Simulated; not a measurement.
ScAl3: several calculations on one system

## 1. Relaxation

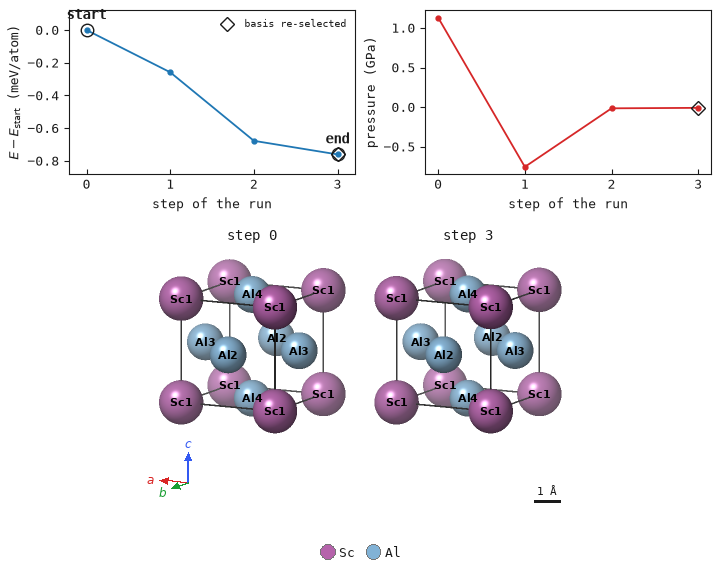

First and last geometry of a relaxation of solid ScAl3 (set up in Pm-3m), with the history of the run. Style: spheres-only. Shown: the cell of the calculation, from a free direction.

Theory: DFT PBE, scalar-relativistic, plane waves, PAW. Set-up: plane-wave cutoff 420 eV; k-point mesh 10 × 10 × 10; occupations gaussian; smearing width 0.1 eV; no spin polarisation; cell and atoms relaxed; force threshold 0.005 eV/Å; at most 80 steps.

Read the history and describe the run.

It converged. The energy falls by 0.8 meV per atom in 2 accepted moves (3 points after the start). All forces vanish by symmetry, so only the cell relaxes. Pressure: 1.13 GPa at the start and −0.01 GPa at the end. At 1 point the geometry stayed and the basis and grid were re-selected for the new cell (energy shift of 0.1 meV per atom at most each time). No atom moves by more than 0.005 Å relative to the cell. Cell: a = b = c 4.088 → 4.105 Å (+0.4 %). Volume +1.3 %. Among the contacts that change: Sc1–Al2 2.891 → 2.903 Å, Al2–Al3 2.891 → 2.903 Å. The space group stays Pm-3m (No. 221).

## 2. Relaxation

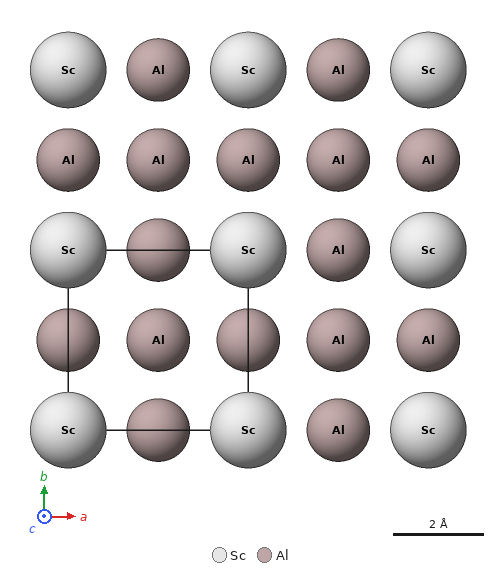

Starting structure of solid ScAl3 (set up in P4/mmm). A spheres-only model of the cell of the calculation, reduced to other axes, repeated 2 × 2 × 1 with one cell outlined, seen along the c axis. Lengths and directions refer to the drawn axes.

Case: uniaxial strain along a of +6.0 %; b, c and atoms relaxed.

The calculation used DFT PBE, scalar-relativistic, plane waves, PAW.

The input:
```yaml
crystal:
  lattice:
    - [4.3516504313, 0.0, 0.0]
    - [0.0, 4.0437506366, 0.0]
    - [0.0, 0.0, 4.0437506366]
  atoms:
    - { symbol: Sc, position: [0.0, 0.0, 0.0] }
    - { symbol: Al, position: [0.5, 0.0, 0.5] }
    - { symbol: Al, position: [0.0, 0.5, 0.5] }
    - { symbol: Al, position: [0.5, 0.5, 0.0] }
basis:
  ecutwfc: 420
kpoints:
  mp_grid: { grid: [12, 12, 12] }
hamiltonian:
  xc: pbe
scf:
  occupations: { method: gaussian, width: 0.1 }
output:
  forces: true
  stress: true
  eigenvalues: true
relax:
  adjacent_minimum: "off"
  f_tol: 0.008
  max_steps: 40
  cell: { stress_tol: 0.015, fix: [a, angles] }
```

Command:
```bash
dft run input.yaml --threads 1 --pin off --max-ram 2560MiB --backend cpu --events-out ev --progress --plain --runs-dir out
```

Q: What does the optimiser find from here?

A: The energy falls by 1.1 meV per atom in 3 accepted moves (4 points after the start). All forces vanish by symmetry, so only the cell relaxes. The pressure goes from −1.87 to −2.93 GPa. The SCF was repeated once at an unchanged geometry on a basis and grid sized afresh for the cell, which shifted the energy by 0.1 meV per atom at most. No atom moves by more than 0.005 Å relative to the cell. The volume changes by +1.3 %, with a = b 4.044 → 4.071 Å (+0.7 %), c unchanged at 4.352 Å. Near-neighbour distances that change, for instance: Al2–Al4 2.859 → 2.878 Å, Sc1–Al3 2.859 → 2.878 Å, Sc1–Al2 2.970 → 2.979 Å, Al2–Al3 2.970 → 2.979 Å. 

## 3. Series

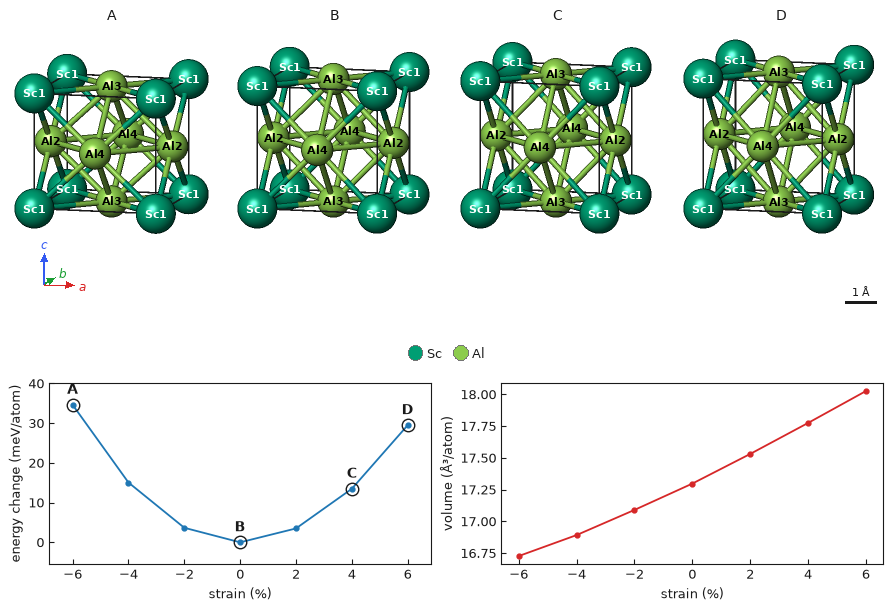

Members of a series of calculations on a crystal of ScAl3 (set up in Pm-3m), marked on the first curve. A ball-and-stick model of the cell of the calculation, reduced to other axes, seen slightly off an axis. Lengths and directions refer to the drawn axes.

The calculation used DFT PBE, scalar-relativistic, plane waves, PAW. (plane-wave cutoff 420 eV; k-point mesh 12 × 12 × 12; occupations gaussian; smearing width 0.1 eV; no spin polarisation)

### Describe the series.

Uniaxial strain along a; b, c and atoms relaxed. A (strain −6.0 %): energy change 34.6 meV/atom, volume 16.73 Å³ per atom. B (strain 0.0 %): energy change 0.0 meV/atom, volume 17.30 Å³ per atom. C (strain 4.0 %): energy change 13.5 meV/atom, volume 17.77 Å³ per atom. D (strain 6.0 %): energy change 29.5 meV/atom, volume 18.03 Å³ per atom. The rest compares A with D. Cell: a = b 4.164 → 4.071 Å (−2.2 %), c 3.859 → 4.352 Å (+12.8 %). Volume +7.8 %. Near-neighbour distances before and after: Al–Sc 2.839 → 2.979 Å, Al–Al 2.839 → 2.979 Å, Al–Al 2.944 → 2.878 Å.

Wall-clock times with 4 atoms in the input, where recorded: PBE single point, 4.6 s on one thread of Intel Xeon Platinum 8259CL (Skylake/Cascade Lake); PBE cell relaxation (6 runs), 74 s to 1.7 min each on one thread of AMD EPYC (Zen 3). The times give a sense of scale, and aren't a controlled comparison. The hosts were shared with other jobs. The program was a development build.
